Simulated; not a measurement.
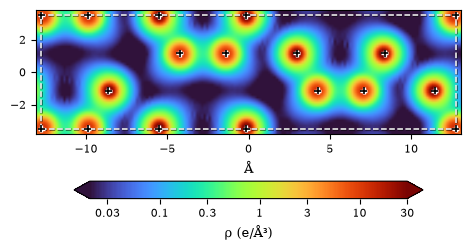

The valence electron density on a plane through atoms (crosses mark nuclei in the plane).

These are results of an electronic-structure code, Kohn-Sham DFT of a periodic cell, PBE, built-in PAW, not measurements.

Candidates:
A. InSe, a = 4.03 Å, b = 4.03 Å, c = 25.49 Å, α = 90.00°, β = 90.00°, γ = 120.00°. Space group R3m.
B. Pt, a = 3.92 Å, b = 3.92 Å, c = 3.92 Å, α = 90.00°, β = 90.00°, γ = 90.00°. Space group Fm-3m; computed pressure about 10 GPa in this cell.
C. KBr, a = 6.60 Å, b = 6.60 Å, c = 6.60 Å, α = 90.00°, β = 90.00°, γ = 90.00°. Space group Fm-3m.

Question: Which candidate gave the map?

Answer: Candidate A: InSe on the (110) plane of the conventional cell, which holds In and Se. In–Se (2.65 Å): ρ is about 0.4 e/Å³ halfway. In–In (2.84 Å): ρ is about 0.32 e/Å³ halfway.

Timing: 3 timed runs behind this (PBE single point) took 0.52 to 21 s of wall time each, on 1 to 2 threads of various AMD EPYC and Intel Xeon processors. The hosts were shared with other jobs. The program was a development build.
